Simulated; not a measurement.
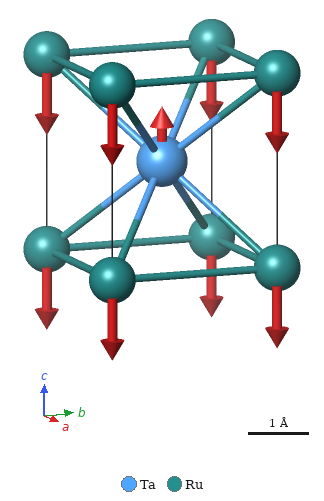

One vibrational mode of a crystal of TaRu at 0.98 times its rest volume at the zone centre. Displacements are drawn as red arrows; their common scale and sign are arbitrary. Style: ball-and-stick. Shown: the cell of the calculation, slightly off an axis.

Level of theory: DFT LDA, scalar-relativistic, plane waves, PAW.

Input file:
```yaml
crystal:
  lattice:
    - [2.9862334938, 0.0, 0.0]
    - [0.0, 2.9862334938, 0.0]
    - [0.0, 0.0, 3.3381788451]
  atoms:
    - { symbol: Ta, position: [0.5, 0.5, 0.5] }
    - { symbol: Ru, position: [0.0, 0.0, 0.0] }
basis:
  ecutwfc: 420
kpoints:
  mp_grid: { grid: [14, 14, 12] }
hamiltonian:
  xc: lda
scf:
  occupations: { method: fermi_dirac, width: 0.15 }
output:
  eigenvalues: true
phonons:
  method: dfpt
  eigenvectors: true
```

Command:
```bash
dft run input.yaml --threads 1 --pin off --max-ram 3072MiB --backend cpu --events-out ev --progress --plain --runs-dir out
```

The frequencies depend somewhat on the k-mesh and the smearing.

Question: Describe the mode and give its frequency.

Answer: This is the A₂u mode at 161 cm⁻¹, the lowest optical level, infrared-active by symmetry. The Ru sublattice moves against the Ta sublattice, along c; the kinetic energy is shared as Ru 64 %, Ta 36 %. The crystal is a metal, so free carriers screen the infrared response.

Time and hardware: the LDA phonon run behind this took 1.8 min on one thread of Arm Neoverse V1, with a peak memory of 0.98 GiB. The host was shared with other jobs. The program was a development build.
